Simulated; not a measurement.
## Geometry relaxation, with input and output: ZnCdTe2 (part 2 of 2)

Continued. System: ZnCdTe2 (8 atoms in the cell). Method: DFT PBEsol, scalar-relativistic, plane waves, PAW, no spin polarisation; cutoff 420 eV, 6×6×6 k-mesh, Gaussian smearing of 0.02 eV. The structure derives from a Materials Project entry.

Geometry of the input (Å; fractional positions):
```
-3.1788  3.1788  6.2864
3.1788  -3.1788  6.2864
3.1788  3.1788  -6.2864
Zn 0.7500  0.2500  0.5000
Zn 0.0000  0.0000  0.0000
Cd 0.2500  0.7500  0.5000
Cd 0.5000  0.5000  0.0000
Te 0.6491  0.6250  0.5241
Te 0.1009  0.1250  0.4759
Te 0.8750  0.3509  0.9759
Te 0.3750  0.8991  0.0241
```

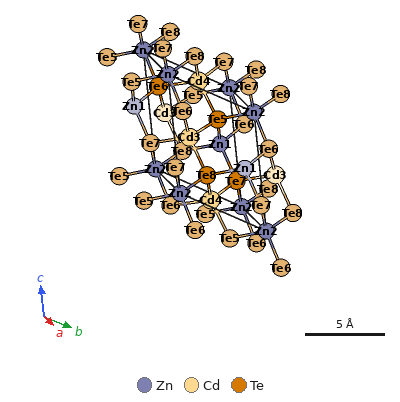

Figure 1. The geometry at step 3 of the log (ball-and-stick view of the reduced cell, seen slightly off an axis; neighbours outside the cell are drawn fainter; atoms are numbered from 1 in the order of the input).

**The program's output, continued**
```
SCF iter   1: F=—  HF=-50539.110006 eV  |F-HF|=—  |Δ(HF+E_count)|=         —  Δρ=4.16e-5  dr2=8.23e-7  ethr=3.05e-7  ⟨swp⟩=4.1  Hψ=15242  notcnv=0
preconditioner: auto → Resta (q_TF=auto, 2.446 Å⁻¹)  ε∞=4.6  [insulator: Δε(μ)=0.895 eV  Ē_g=10.599 eV  σ=0.020 eV  W_gap=1.00  n_scr=60 (ndim 8)  ℏωp=20.1 eV  f_vac=0.137  D(μ)=0.00/eV (n_scr^D=0)  ε∞_Penn≈4.6]
SCF iter   2: F=—  HF=-50539.110069 eV  |F-HF|=—  |Δ(HF+E_count)|=   6.36e-5  Δρ=3.70e-5  dr2=1.47e-6  ethr=6.43e-10  ⟨swp⟩=3.0  Hψ=4586  notcnv=0
SCF iter   3: F=—  HF=-50539.110069 eV  |F-HF|=—  |Δ(HF+E_count)|=   2.24e-9  Δρ=8.97e-6  dr2=5.18e-8  ethr=6.43e-10  ⟨swp⟩=2.0  Hψ=2967  notcnv=0
SCF iter   4: F=—  HF=-50539.110069 eV  |F-HF|=—  |Δ(HF+E_count)|=   8.06e-8  Δρ=1.88e-6  dr2=4.87e-9  ethr=4.05e-11  ⟨swp⟩=2.0  Hψ=3390  notcnv=0
SCF iter   5: F=—  HF=-50539.110069 eV  |F-HF|=—  |Δ(HF+E_count)|=   1.43e-9  Δρ=6.62e-7  dr2=3.22e-10  ethr=3.81e-12  ⟨swp⟩=2.1  Hψ=4161  notcnv=0
SCF iter   6: F=-50539.110069 eV  HF=-50539.110069 eV  |F-HF|=1.46e-11  |Δ(HF+E_count)|=   1.29e-9  Δρ=2.67e-7  dr2=7.97e-11  ethr=1.00e-12  ⟨swp⟩=5.0  Hψ=8073  notcnv=0
SCF 5 converged in 6 iterations: F = -50539.110069 eV  dr2 = 7.97e-11
relax step   5: F+E_penalty+E_count = -50539.11006926 eV  Δ(F+E_penalty+E_count) = +1.682e-3 eV  max|allowed force component| = 2.879e-4 eV/Å  Δτ_max = 0.0000 Å  P = -0.002 GPa  Ω = 246.777 Å³  stress off target by 2.73e-3 GPa  SCF on the basis re-selected at this cell (its energy is not comparable with the rows above)  (6 SCF iters)
basis re-selected at this cell: Δ(F+E_penalty+E_count) = +1.682e-3 eV, ΔP = +0.000 GPa vs the last step (what re-selecting the basis moved, of the pressure what is left beyond the Pulay correction that the steps carried, after the strain that the cell walked since its last selection, with what the two solves' SCF thresholds leave and, on support functions, any second-order correction that the steps lacked; it is no measure of the basis error at this ecutwfc). This SCF's stress stands 2.73e-3 GPa from its target on what of the cell is left free (relax.cell.stress_tol is 5.00e-2 GPa) and its largest allowed force component is 2.88e-4 eV/Å (relax.f_tol is 5.00e-3 eV/Å): within both
SCF converged after 6 iterations
Free energy (F): -50539.110069 eV
Harris-Foulkes:  -50539.110069 eV  (|F-HF|=1.46e-11)
Internal energy: -50539.110069 eV  (E = F + TS)
E sigma→0 (E₀):  -50539.110069 eV
Fermi energy:    7.717448 eV
--- Per-component energies (eV) ---
  E_band       = -2119.916191
  E_kinetic    = 1996.262398
  E_local      = -17407.219284  (includes V_loc(G=0)·N_el)
  E_nonlocal   = 71.978254
  E_hartree    = 8788.232320
  E_xc         = -1115.291088
  E_vxc        = -963.270479  (∫ρ·V_xc dr)
  E_paw        = -29949.228851  (= ΣΔE_a)
  E_vpaw       = -3394.129892  (= ΣTr[D̂ρ^β])
  E_aug_tail   = -0.001467  (compensation charges beyond the density's cutoff)
  E_ewald      = -12927.620242
  E_core_change = 3.777890  (= ΣΔE_core)
  E_smearing   = -0.000000  (= −TS)
  E_closure    = 0.000000  (closes the sum)
  Σ components = -50539.110069   (vs F -50539.110069, Δ=0.00e0)
--- Forces (eV/Å), atoms counted from 1 ---
  atom   1  Zn    -0.00000000     0.00000000    -0.00000000
  atom   2  Zn    -0.00000000    -0.00000000    -0.00000000
  atom   3  Cd    -0.00000000    -0.00000000     0.00000000
  atom   4  Cd    -0.00000000     0.00000000     0.00000000
  atom   5  Te     0.00000000     0.00028792     0.00000000
  atom   6  Te     0.00000000    -0.00028792    -0.00000000
  atom   7  Te    -0.00028792     0.00000000     0.00000000
  atom   8  Te     0.00028792     0.00000000    -0.00000000
  max |Σ_I F_I| component: 3.06e-17 eV/Å
--- Stress (GPa, compression-positive) ---
       -0.002727       0.000000      -0.000000
        0.000000      -0.002727       0.000000
       -0.000000       0.000000      -0.000970
  P = ⅓ Tr σ = -0.0021 GPa (-0.021 kbar)
--- Band table (eV; the first three rows and the last of 30) ---
  k-point 0: bands = ["-94.7949", "-94.7949", "-55.8911", "-55.8910", "-55.8854", "-55.8854", "-55.8853", "-55.8853", "-28.8268", "-28.8262", "-28.8253", "-28.8253", "-28.8237", "-28.8234", "-28.8233", "-28.8233", "-28.8223", "-28.8220", "-28.8212", "-28.8212", "-28.8147", "-28.8147", "-28.8146", "-28.8141", "-28.8134", "-28.8130", "-28.8125", "-28.8125", "-4.3005", "-3.4360", "-3.4186", "-3.4186", "-0.9893", "-0.9502", "-0.9502", "-0.8646", "-0.8403", "-0.8117", "-0.7853", "-0.6523", "-0.6523", "-0.6276", "0.4790", "0.4907", "0.4907", "0.5689", "0.6006", "0.6213", "0.6290", "0.7469", "0.7711", "0.7711", "2.2153", "2.7092", "3.0288", "4.6136", "4.6706", "4.7298", "4.7298", "5.2927", "5.2927", "7.2581", "7.2581", "7.2702", "8.1647", "9.5895", "9.6113", "11.5346", "11.6540", "11.6540", "11.7309", "11.7900", "12.0308", "12.0308", "13.0032", "13.0032", "13.4749"]
  k-point 1: bands = ["-94.7949", "-94.7949", "-55.8911", "-55.8910", "-55.8854", "-55.8854", "-55.8853", "-55.8853", "-28.8266", "-28.8261", "-28.8254", "-28.8254", "-28.8236", "-28.8234", "-28.8233", "-28.8233", "-28.8222", "-28.8220", "-28.8213", "-28.8213", "-28.8147", "-28.8146", "-28.8145", "-28.8141", "-28.8133", "-28.8130", "-28.8126", "-28.8126", "-4.2041", "-3.4777", "-3.4664", "-3.4382", "-0.9886", "-0.9519", "-0.9497", "-0.8559", "-0.8348", "-0.8119", "-0.7883", "-0.6840", "-0.6702", "-0.6245", "0.4723", "0.4883", "0.4896", "0.5792", "0.6047", "0.6195", "0.6303", "0.7265", "0.7412", "0.7596", "2.2840", "2.7096", "3.0387", "4.5591", "4.5915", "4.6517", "5.2560", "5.5192", "5.5821", "5.8926", "6.8458", "7.1711", "9.2357", "9.7449", "10.6817", "10.8884", "11.1601", "11.6802", "11.7575", "11.9015", "12.0512", "12.2666", "13.1828", "13.1967", "14.5944"]
  k-point 2: bands = ["-94.7949", "-94.7949", "-55.8910", "-55.8910", "-55.8854", "-55.8854", "-55.8853", "-55.8853", "-28.8263", "-28.8259", "-28.8257", "-28.8255", "-28.8235", "-28.8234", "-28.8234", "-28.8234", "-28.8219", "-28.8219", "-28.8217", "-28.8215", "-28.8147", "-28.8145", "-28.8144", "-28.8143", "-28.8131", "-28.8129", "-28.8127", "-28.8127", "-3.9667", "-3.5993", "-3.5532", "-3.4780", "-0.9793", "-0.9571", "-0.9200", "-0.8425", "-0.8227", "-0.8128", "-0.7974", "-0.7363", "-0.6915", "-0.6400", "0.4701", "0.4872", "0.4983", "0.5984", "0.6127", "0.6182", "0.6276", "0.6587", "0.7085", "0.7485", "2.3565", "2.5152", "2.9178", "4.3232", "4.3324", "5.4797", "5.5228", "5.7742", "5.8772", "6.1743", "6.2064", "6.8738", "9.9210", "9.9262", "10.0406", "10.1602", "11.7612", "11.8557", "12.0846", "12.2980", "12.5613", "12.6851", "13.0160", "13.0724", "14.1779"]
  k-point 29: bands = ["-94.7949", "-94.7949", "-55.8910", "-55.8910", "-55.8854", "-55.8854", "-55.8853", "-55.8853", "-28.8266", "-28.8266", "-28.8252", "-28.8252", "-28.8238", "-28.8238", "-28.8232", "-28.8232", "-28.8218", "-28.8218", "-28.8213", "-28.8213", "-28.8147", "-28.8147", "-28.8144", "-28.8144", "-28.8132", "-28.8132", "-28.8125", "-28.8125", "-3.8919", "-3.8919", "-3.4183", "-3.4183", "-0.9161", "-0.9161", "-0.9144", "-0.9144", "-0.8426", "-0.8426", "-0.7752", "-0.7752", "-0.7041", "-0.7041", "0.5008", "0.5008", "0.5126", "0.5126", "0.5686", "0.5686", "0.6429", "0.6429", "0.7154", "0.7154", "2.5336", "2.5336", "4.3729", "4.3729", "5.1870", "5.1870", "5.2606", "5.2606", "6.0151", "6.0151", "6.1008", "6.1008", "9.6583", "9.6583", "9.6980", "9.6980", "10.0530", "10.0530", "10.6976", "10.6976", "13.7981", "13.7981", "13.8351", "13.8351", "14.1748"]
--- Relaxed structure (4 steps of the walk, 4 accepted, 1 SCFs on fresh bases) ---
  F+E_penalty+E_count = -50539.11006926 eV   max|allowed force component| = 2.879e-4 eV/Å   (the final SCF, on the basis selected at the relaxed cell)
  cell:  # Å, volume = 246.7770 Å³
    - [-3.1458214868677947, 3.1458214868677947, 6.234140468733547]
    - [3.1458214868677947, -3.1458214868677947, 6.234140468733547]
    - [3.1458214868677947, 3.1458214868677947, -6.234140468733547]
  atoms:
    - { symbol: Zn, position: [0.75, 0.24999999999999997, 0.49999999999999994] }
    - { symbol: Zn, position: [-4.263446448179544e-21, 4.263446448180419e-21, 9.885437292675109e-34] }
    - { symbol: Cd, position: [0.24999999999999997, 0.75, 0.49999999999999994] }
    - { symbol: Cd, position: [0.5, 0.5, 7.289945766059498e-34] }
    - { symbol: Te, position: [0.648719316766756, 0.6250000000000001, 0.5237193167667559] }
    - { symbol: Te, position: [0.10128068323324414, 0.125, 0.47628068323324413] }
    - { symbol: Te, position: [0.8750000000000001, 0.3512806832332442, 0.9762806832332444] }
    - { symbol: Te, position: [0.3750000000000002, 0.898719316766756, 0.0237193167667559] }
```

**Trajectory as extended XYZ (Å, eV, eV/Å), 5 frames, from step=1 to step=5**
```
8
Lattice="-3.1788 3.1788 6.2864 3.1788 -3.1788 6.2864 3.1788 3.1788 -6.2864" Properties=species:S:1:pos:R:3:forces:R:3 step=1 energy=-50539.08057 pressure_GPa=-1.25
Zn    0.0000    3.1788    3.1432    0.0000   0.0000   0.0000
Zn    0.0000    0.0000    0.0000    0.0000   0.0000   0.0000
Cd    3.1788    0.0000    3.1432    0.0000   0.0000   0.0000
Cd    0.0000    0.0000    6.2864    0.0000   0.0000   0.0000
Te    1.5894    1.7424    4.7148    0.0000  -0.0263   0.0000
Te    1.5894    1.4364   -1.5716    0.0000   0.0263   0.0000
Te    1.4364    4.7682    1.5716    0.0263   0.0000   0.0000
Te    1.7424   -1.5894    7.8579   -0.0263   0.0000   0.0000
8
Lattice="-3.1283 3.1283 6.1971 3.1283 -3.1283 6.1971 3.1283 3.1283 -6.1971" Properties=species:S:1:pos:R:3:forces:R:3 step=2 energy=-50539.10016 pressure_GPa=0.83
Zn    0.0000    3.1283    3.0986    0.0000   0.0000   0.0000
Zn    0.0000    0.0000    0.0000    0.0000   0.0000   0.0000
Cd    3.1283    0.0000    3.0986    0.0000   0.0000   0.0000
Cd    0.0000    0.0000    6.1971    0.0000   0.0000   0.0000
Te    1.5641    1.7017    4.6479    0.0000   0.0911   0.0000
Te    1.5641    1.4266   -1.5493    0.0000  -0.0911   0.0000
Te    1.4266    4.6924    1.5493   -0.0911   0.0000   0.0000
Te    1.7017   -1.5641    7.7464    0.0911   0.0000   0.0000
8
Lattice="-3.1467 3.1467 6.2356 3.1467 -3.1467 6.2356 3.1467 3.1467 -6.2356" Properties=species:S:1:pos:R:3:forces:R:3 step=3 energy=-50539.11166 pressure_GPa=-0.04
Zn    0.0000    3.1467    3.1178    0.0000   0.0000   0.0000
Zn    0.0000    0.0000    0.0000    0.0000   0.0000   0.0000
Cd    3.1467    0.0000    3.1178    0.0000   0.0000   0.0000
Cd    0.0000    0.0000    6.2356    0.0000   0.0000   0.0000
Te    1.5734    1.7239    4.6767    0.0000  -0.0095   0.0000
Te    1.5734    1.4228   -1.5589    0.0000   0.0095   0.0000
Te    1.4228    4.7201    1.5589    0.0095   0.0000   0.0000
Te    1.7239   -1.5734    7.7945   -0.0095   0.0000   0.0000
8
Lattice="-3.1458 3.1458 6.2341 3.1458 -3.1458 6.2341 3.1458 3.1458 -6.2341" Properties=species:S:1:pos:R:3:forces:R:3 step=4 energy=-50539.11175 pressure_GPa=-0.00
Zn    0.0000    3.1458    3.1171    0.0000   0.0000   0.0000
Zn    0.0000    0.0000    0.0000    0.0000   0.0000   0.0000
Cd    3.1458    0.0000    3.1171    0.0000   0.0000   0.0000
Cd    0.0000    0.0000    6.2341    0.0000   0.0000   0.0000
Te    1.5729    1.7221    4.6756    0.0000   0.0003   0.0000
Te    1.5729    1.4237   -1.5585    0.0000  -0.0003   0.0000
Te    1.4237    4.7187    1.5585   -0.0003   0.0000   0.0000
Te    1.7221   -1.5729    7.7927    0.0003   0.0000   0.0000
8
Lattice="-3.1458 3.1458 6.2341 3.1458 -3.1458 6.2341 3.1458 3.1458 -6.2341" Properties=species:S:1:pos:R:3:forces:R:3 step=5 energy=-50539.11007 pressure_GPa=-0.00
Zn    0.0000    3.1458    3.1171    0.0000   0.0000   0.0000
Zn    0.0000    0.0000    0.0000    0.0000   0.0000   0.0000
Cd    3.1458    0.0000    3.1171    0.0000   0.0000   0.0000
Cd    0.0000    0.0000    6.2341    0.0000   0.0000   0.0000
Te    1.5729    1.7221    4.6756    0.0000   0.0003   0.0000
Te    1.5729    1.4237   -1.5585    0.0000  -0.0003   0.0000
Te    1.4237    4.7187    1.5585   -0.0003   0.0000   0.0000
Te    1.7221   -1.5729    7.7927    0.0003   0.0000   0.0000
```

**Key numbers**

- outcome: converged
- space group (tolerance 0.01 Å): I-42d (122)
- electrons treated: 128
- free energy: −50539.1101 eV
- Fermi energy: 7.717 eV
- gap on the k-point mesh: 0.89 eV
- pressure: 0.00 GPa
- final volume: 246.78 Å³
- largest force (length of the vector) at the end: under 0.001 eV/Å
- final cell: a = 7.659 Å, b = 7.659 Å, c = 7.659 Å, α = 131.50°, β = 131.50°, γ = 71.03°
- hardware: 4 threads of Intel Xeon @ 2.90GHz (Ice Lake), 16 GiB of memory available, shared host
- wall time: 53 s (CPU time 3.4 min)
- peak memory: 1.1 GiB
